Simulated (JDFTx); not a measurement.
# Geometry relaxation of Cu (part 2 of 2)

Cu (1 atom in the cell); Kohn-Sham DFT of a periodic cell, r2SCAN, SG15-PBE-1.2, no spin polarisation (JDFTx 1.7.0 (patched build)); cutoff 1360.57 eV, 6×6×6 k-mesh, fermi-dirac of 0.05 eV. The structure derives from a Materials Project entry.

Geometry of the input (Å; fractional positions):
```
-1.4428  1.4428  1.3761
1.4428  -1.4428  1.3761
1.4428  1.4428  -1.3761
Cu 0.0000  0.0000  0.0000
```

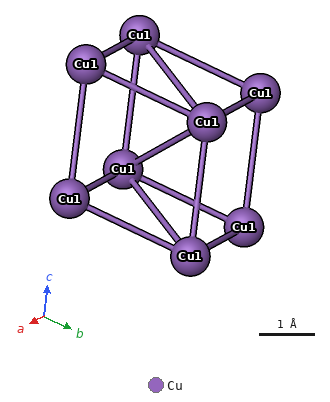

**Figure 1.** The geometry at step 4 of the log (ball-and-stick view of the cell of the calculation, seen slightly off an axis; atoms are numbered from 1 in the order of the input).

The program's output, continued:
```
Setting wave functions to eigenvectors of Hamiltonian
# Lattice vectors:
R =
[     -2.73844      2.73844      2.73844  ]
[      2.73844     -2.73844      2.73844  ]
[      2.60542      2.60542     -2.60542  ]
unit cell volume = 78.1527

# Strain tensor in Cartesian coordinates:
[   0.00438449            0            0  ]
[            0   0.00438449            0  ]
[            0            0   0.00192399  ]

# Stress tensor in Cartesian coordinates [Eh/a0^3]:
[ -1.26805e-05            0            0  ]
[            0 -1.26805e-05            0  ]
[            0            0  1.72796e-05  ]

# Ionic positions in cartesian coordinates:
ion Cu   0.000000000000000   0.000000000000000   0.000000000000000 1

# Forces in Cartesian coordinates:
force Cu  -0.000000000000000   0.000000000000000   0.000000000000000 1

# Energy components:
   Eewald =     -121.9375465575973863
       EH =       53.8359509981394666
     Eloc =     -118.6545516887997991
      Enl =      -62.0694910321866402
      Exc =      -17.4970260782186742
       KE =       83.7030636445662992
-------------------------------------
     Etot =     -182.6196007140967197
       TS =        0.0003722867009293
-------------------------------------
        F =     -182.6199730007976427

LatticeMinimize: Iter:   2  F: -182.619973000797643  |grad|_K:  4.568e-04  alpha:  1.000e+00  linmin: -4.959e-01

-------- Electronic minimization -----------
Will mix electronic and kinetic density at each iteration.
	FillingsUpdate:  mu: +0.658675130  nElectrons: 19.000000
	FillingsUpdate:  mu: +0.657738568  nElectrons: 19.000000
SCF: Cycle:  0   F: -182.619955401362034   dF: -2.978e-04   |Residual|: 6.617e-02   |deigs|: 1.657e-05
	FillingsUpdate:  mu: +0.658488965  nElectrons: 19.000000
SCF: Cycle:  1   F: -182.619973297502980   dF: -1.790e-05   |Residual|: 2.151e-02   |deigs|: 1.202e-03
	FillingsUpdate:  mu: +0.658228871  nElectrons: 19.000000
[... 5 further cycles ...]
SCF: Cycle:  7   F: -182.619975898321172   dF: -6.631e-10   |Residual|: 3.230e-05   |deigs|: 1.924e-06
	FillingsUpdate:  mu: +0.658228388  nElectrons: 19.000000
SCF: Cycle:  8   F: -182.619975898605674   dF: -2.845e-10   |Residual|: 1.533e-05   |deigs|: 4.032e-07
SCF: Converged (|Delta E|<1.000000e-09 for 2 iters).

Setting wave functions to eigenvectors of Hamiltonian
# Lattice vectors:
R =
[     -2.74062      2.74062      2.74062  ]
[      2.74062     -2.74062      2.74062  ]
[      2.60248      2.60248     -2.60248  ]
unit cell volume = 78.1888

# Strain tensor in Cartesian coordinates:
[   0.00518436            0            0  ]
[            0   0.00518436            0  ]
[            0            0  0.000792922  ]

# Stress tensor in Cartesian coordinates [Eh/a0^3]:
[ -9.26584e-06            0            0  ]
[            0 -9.26584e-06            0  ]
[            0            0  1.74772e-05  ]

# Ionic positions in cartesian coordinates:
ion Cu   0.000000000000000   0.000000000000000   0.000000000000000 1

# Forces in Cartesian coordinates:
force Cu  -0.000000000000000  -0.000000000000000  -0.000000000000000 1

# Energy components:
   Eewald =     -121.9181232022172026
       EH =       53.8491356368951486
     Eloc =     -118.6871184029195234
      Enl =      -62.0697185303076893
      Exc =      -17.4969507677995679
       KE =       83.7031660497210481
-------------------------------------
     Etot =     -182.6196092166277367
       TS =        0.0003666819779308
-------------------------------------
        F =     -182.6199758986056736

LatticeMinimize: Iter:   3  F: -182.619975898605674  |grad|_K:  4.009e-04  alpha:  1.000e+00  linmin: -9.901e-01

-------- Electronic minimization -----------
Will mix electronic and kinetic density at each iteration.
	FillingsUpdate:  mu: +0.658228388  nElectrons: 19.000000
	FillingsUpdate:  mu: +0.658931072  nElectrons: 19.000000
SCF: Cycle:  0   F: -182.619879369604462   dF: -3.150e-03   |Residual|: 1.740e-01   |deigs|: 1.699e-04
	FillingsUpdate:  mu: +0.658205910  nElectrons: 19.000000
SCF: Cycle:  1   F: -182.619962246159105   dF: -8.288e-05   |Residual|: 6.803e-02   |deigs|: 1.472e-03
	FillingsUpdate:  mu: +0.658488342  nElectrons: 19.000000
[... 7 further cycles ...]
SCF: Cycle:  9   F: -182.619982701934305   dF: -2.423e-10   |Residual|: 2.330e-05   |deigs|: 6.768e-07
	FillingsUpdate:  mu: +0.658341452  nElectrons: 19.000000
SCF: Cycle: 10   F: -182.619982702037333   dF: -1.030e-10   |Residual|: 6.934e-06   |deigs|: 3.045e-07
SCF: Converged (|Delta E|<1.000000e-09 for 2 iters).

Setting wave functions to eigenvectors of Hamiltonian
# Lattice vectors:
R =
[     -2.74597      2.74597      2.74597  ]
[      2.74597     -2.74597      2.74597  ]
[      2.59142      2.59142     -2.59142  ]
unit cell volume = 78.1611

# Strain tensor in Cartesian coordinates:
[   0.00714824            0            0  ]
[            0   0.00714824            0  ]
[            0            0  -0.00346006  ]

# Stress tensor in Cartesian coordinates [Eh/a0^3]:
[ -7.67198e-06            0            0  ]
[            0 -7.67198e-06            0  ]
[            0            0  7.39863e-06  ]

# Ionic positions in cartesian coordinates:
ion Cu   0.000000000000000   0.000000000000000   0.000000000000000 1

# Forces in Cartesian coordinates:
force Cu  -0.000000000000000   0.000000000000000  -0.000000000000000 1

# Energy components:
   Eewald =     -121.9303230746205173
       EH =       53.8424313916872208
     Eloc =     -118.6684178560416285
      Enl =      -62.0697571417472176
      Exc =      -17.4971285527004490
       KE =       83.7035624701325816
-------------------------------------
     Etot =     -182.6196327632900420
       TS =        0.0003499387472843
-------------------------------------
        F =     -182.6199827020373334

LatticeMinimize: Iter:   4  F: -182.619982702037333  |grad|_K:  2.409e-04  alpha:  1.000e+00  linmin: -9.227e-01

-------- Electronic minimization -----------
Will mix electronic and kinetic density at each iteration.
	FillingsUpdate:  mu: +0.658341452  nElectrons: 19.000000
	FillingsUpdate:  mu: +0.653613841  nElectrons: 19.000000
SCF: Cycle:  0   F: -182.619596744134640   dF: -3.162e-03   |Residual|: 2.668e-01   |deigs|: 1.843e-04
	FillingsUpdate:  mu: +0.657463149  nElectrons: 19.000000
SCF: Cycle:  1   F: -182.619946369123738   dF: -3.496e-04   |Residual|: 7.415e-02   |deigs|: 6.033e-03
	FillingsUpdate:  mu: +0.656209270  nElectrons: 19.000000
[... 7 further cycles ...]
SCF: Cycle:  9   F: -182.619984930269283   dF: -3.420e-10   |Residual|: 3.526e-05   |deigs|: 9.800e-07
	FillingsUpdate:  mu: +0.656163889  nElectrons: 19.000000
SCF: Cycle: 10   F: -182.619984930364751   dF: -9.547e-11   |Residual|: 1.834e-05   |deigs|: 3.983e-07
SCF: Converged (|Delta E|<1.000000e-09 for 2 iters).

Setting wave functions to eigenvectors of Hamiltonian
# Lattice vectors:
R =
[     -2.75394      2.75394      2.75394  ]
[      2.75394     -2.75394      2.75394  ]
[       2.5825       2.5825      -2.5825  ]
unit cell volume = 78.3448

# Strain tensor in Cartesian coordinates:
[    0.0100709            0            0  ]
[            0    0.0100709            0  ]
[            0            0  -0.00688952  ]

# Stress tensor in Cartesian coordinates [Eh/a0^3]:
[  8.74386e-06            0            0  ]
[            0  8.74386e-06            0  ]
[            0            0  1.03559e-05  ]

# Ionic positions in cartesian coordinates:
ion Cu   0.000000000000000   0.000000000000000   0.000000000000000 1

# Forces in Cartesian coordinates:
force Cu  -0.000000000000000  -0.000000000000000  -0.000000000000000 1

# Energy components:
   Eewald =     -121.8322866676311662
       EH =       53.9083781026091415
     Eloc =     -118.8321081479309385
      Enl =      -62.0707180149414555
      Exc =      -17.4966796021675499
       KE =       83.7037639729235678
-------------------------------------
     Etot =     -182.6196503571384255
       TS =        0.0003345732263372
-------------------------------------
        F =     -182.6199849303647511

LatticeMinimize: Iter:   5  F: -182.619984930364751  |grad|_K:  2.966e-04  alpha:  1.000e+00  linmin:  1.749e-01

-------- Electronic minimization -----------
Will mix electronic and kinetic density at each iteration.
	FillingsUpdate:  mu: +0.656163889  nElectrons: 19.000000
	FillingsUpdate:  mu: +0.663361704  nElectrons: 19.000000
SCF: Cycle:  0   F: -182.619245245603764   dF: +3.517e-04   |Residual|: 3.246e-01   |deigs|: 2.419e-05
	FillingsUpdate:  mu: +0.657062152  nElectrons: 19.000000
SCF: Cycle:  1   F: -182.619917905047544   dF: -6.727e-04   |Residual|: 5.393e-02   |deigs|: 9.178e-03
	FillingsUpdate:  mu: +0.658930393  nElectrons: 19.000000
[... 6 further cycles ...]
SCF: Cycle:  8   F: -182.619984950149586   dF: -6.395e-10   |Residual|: 1.287e-04   |deigs|: 4.224e-07
	FillingsUpdate:  mu: +0.659108186  nElectrons: 19.000000
SCF: Cycle:  9   F: -182.619984950315938   dF: -1.664e-10   |Residual|: 1.392e-04   |deigs|: 4.163e-07
SCF: Converged (|Delta E|<1.000000e-09 for 2 iters).

Setting wave functions to eigenvectors of Hamiltonian
# Lattice vectors:
R =
[      -2.7512       2.7512       2.7512  ]
[       2.7512      -2.7512       2.7512  ]
[       2.5786       2.5786      -2.5786  ]
unit cell volume = 78.0708

# Strain tensor in Cartesian coordinates:
[   0.00906579            0            0  ]
[            0   0.00906579            0  ]
[            0            0    -0.008391  ]

# Stress tensor in Cartesian coordinates [Eh/a0^3]:
[ -1.06773e-05            0            0  ]
[            0 -1.06773e-05            0  ]
[            0            0 -1.06103e-05  ]

# Ionic positions in cartesian coordinates:
ion Cu   0.000000000000000   0.000000000000000   0.000000000000000 1

# Forces in Cartesian coordinates:
force Cu   0.000000000000000   0.000000000000000   0.000000000000000 1

# Energy components:
   Eewald =     -121.9744492321852789
       EH =       53.8148542999283706
     Eloc =     -118.5970618209762790
      Enl =      -62.0694582532032086
      Exc =      -17.4974875842907132
       KE =       83.7039510946505345
-------------------------------------
     Etot =     -182.6196514960765569
       TS =        0.0003334542393936
-------------------------------------
        F =     -182.6199849503159385

LatticeMinimize: Iter:   6  F: -182.619984950315938  |grad|_K:  3.382e-04  alpha:  1.000e+00  linmin:  9.783e-01

-------- Electronic minimization -----------
Will mix electronic and kinetic density at each iteration.
	FillingsUpdate:  mu: +0.659108186  nElectrons: 19.000000
	FillingsUpdate:  mu: +0.655882769  nElectrons: 19.000000
SCF: Cycle:  0   F: -182.619827235474105   dF: +8.271e-05   |Residual|: 1.506e-01   |deigs|: 4.798e-06
	FillingsUpdate:  mu: +0.658735583  nElectrons: 19.000000
SCF: Cycle:  1   F: -182.619970088159590   dF: -1.429e-04   |Residual|: 2.603e-02   |deigs|: 4.228e-03
	FillingsUpdate:  mu: +0.657847178  nElectrons: 19.000000
[... 5 further cycles ...]
SCF: Cycle:  7   F: -182.619985584290191   dF: -7.258e-10   |Residual|: 9.005e-05   |deigs|: 1.086e-06
	FillingsUpdate:  mu: +0.657757993  nElectrons: 19.000000
SCF: Cycle:  8   F: -182.619985584508441   dF: -2.183e-10   |Residual|: 2.871e-05   |deigs|: 2.100e-06
SCF: Converged (|Delta E|<1.000000e-09 for 2 iters).

Setting wave functions to eigenvectors of Hamiltonian
# Lattice vectors:
R =
[     -2.75269      2.75269      2.75269  ]
[      2.75269     -2.75269      2.75269  ]
[      2.57992      2.57992     -2.57992  ]
unit cell volume = 78.1953

# Strain tensor in Cartesian coordinates:
[   0.00961124            0            0  ]
[            0   0.00961124            0  ]
[            0            0  -0.00788166  ]

# Stress tensor in Cartesian coordinates [Eh/a0^3]:
[ -6.83948e-07            0            0  ]
[            0 -6.83948e-07            0  ]
[            0            0 -4.36285e-07  ]

# Ionic positions in cartesian coordinates:
ion Cu   0.000000000000000   0.000000000000000   0.000000000000000 1

# Forces in Cartesian coordinates:
force Cu  -0.000000000000000   0.000000000000000   0.000000000000000 1

# Energy components:
   Eewald =     -121.9096314606655653
       EH =       53.8576053023531500
     Eloc =     -118.7043558859354562
      Enl =      -62.0700609962359522
      Exc =      -17.4971299068621278
       KE =       83.7039207229222058
-------------------------------------
     Etot =     -182.6196522244237599
       TS =        0.0003333600846717
-------------------------------------
        F =     -182.6199855845084414

LatticeMinimize: Iter:   7  F: -182.619985584508441  |grad|_K:  1.948e-05  alpha:  1.000e+00  linmin: -9.859e-01
LatticeMinimize: Converged (|Delta F|<1.000000e-06 for 2 iters).

Dumping 'run.eigStats' ...
	eMin: -3.623856 at state 0 ( [ +0.000000 +0.000000 +0.000000 ] spin 0 )
	HOMO: +0.655933 at state 6 ( [ +0.000000 +0.166667 +0.333333 ] spin 0 )
	mu  : +0.657758
	LUMO: +0.660102 at state 8 ( [ +0.000000 +0.333333 +0.166667 ] spin 0 )
	eMax: +2.003885 at state 14 ( [ +0.166667 +0.166667 +0.333333 ] spin 0 )
	HOMO-LUMO gap: +0.004170
	Optical gap  : +0.084102 at state 8 ( [ +0.000000 +0.333333 +0.166667 ] spin 0 )
Done!
```

Trajectory as extended XYZ (Å, eV, eV/Å), 8 frames, from step=0 to step=7:
```
1
Lattice="-1.4428 1.4428 1.3761 1.4428 -1.4428 1.3761 1.4428 1.4428 -1.3761" Properties=species:S:1:pos:R:3:forces:R:3 step=0 energy=-4969.34181
Cu    0.0000    0.0000    0.0000    0.0000   0.0000   0.0000
1
Lattice="-1.4441 1.4441 1.3767 1.4441 -1.4441 1.3767 1.4441 1.4441 -1.3767" Properties=species:S:1:pos:R:3:forces:R:3 step=1 energy=-4969.34209
Cu    0.0000    0.0000    0.0000    0.0000   0.0000   0.0000
1
Lattice="-1.4491 1.4491 1.3787 1.4491 -1.4491 1.3787 1.4491 1.4491 -1.3787" Properties=species:S:1:pos:R:3:forces:R:3 step=2 energy=-4969.34262
Cu    0.0000    0.0000    0.0000    0.0000   0.0000   0.0000
1
Lattice="-1.4503 1.4503 1.3772 1.4503 -1.4503 1.3772 1.4503 1.4503 -1.3772" Properties=species:S:1:pos:R:3:forces:R:3 step=3 energy=-4969.34270
Cu    0.0000    0.0000    0.0000    0.0000   0.0000   0.0000
1
Lattice="-1.4531 1.4531 1.3713 1.4531 -1.4531 1.3713 1.4531 1.4531 -1.3713" Properties=species:S:1:pos:R:3:forces:R:3 step=4 energy=-4969.34289
Cu    0.0000    0.0000    0.0000    0.0000   0.0000   0.0000
1
Lattice="-1.4573 1.4573 1.3666 1.4573 -1.4573 1.3666 1.4573 1.4573 -1.3666" Properties=species:S:1:pos:R:3:forces:R:3 step=5 energy=-4969.34295
Cu    0.0000    0.0000    0.0000    0.0000   0.0000   0.0000
1
Lattice="-1.4559 1.4559 1.3645 1.4559 -1.4559 1.3645 1.4559 1.4559 -1.3645" Properties=species:S:1:pos:R:3:forces:R:3 step=6 energy=-4969.34295
Cu    0.0000    0.0000    0.0000    0.0000   0.0000   0.0000
1
Lattice="-1.4567 1.4567 1.3652 1.4567 -1.4567 1.3652 1.4567 1.4567 -1.3652" Properties=species:S:1:pos:R:3:forces:R:3 step=7 energy=-4969.34296
Cu    0.0000    0.0000    0.0000    0.0000   0.0000   0.0000
```

Results in brief:

- outcome: converged
- space group (tolerance 0.01 Å): I4/mmm (139)
- electrons treated: 19
- free energy: −4969.3430 eV
- Fermi energy: 17.899 eV
- gap on the k-point mesh: none (metallic)
- pressure: 0.02 GPa
- final volume: 11.59 Å³
- largest force (length of the vector) at the end: under 0.001 eV/Å
- final cell: a = 2.471 Å, b = 2.471 Å, c = 2.471 Å, α = 107.77°, β = 107.77°, γ = 112.93°

Points of doubt noted for this run: coarse mesh; metagga forces on grid. The k-point mesh is coarse for a cell of this size, so the results may not be converged.

Hardware: one thread of Arm Neoverse V2. The host was shared with other jobs.
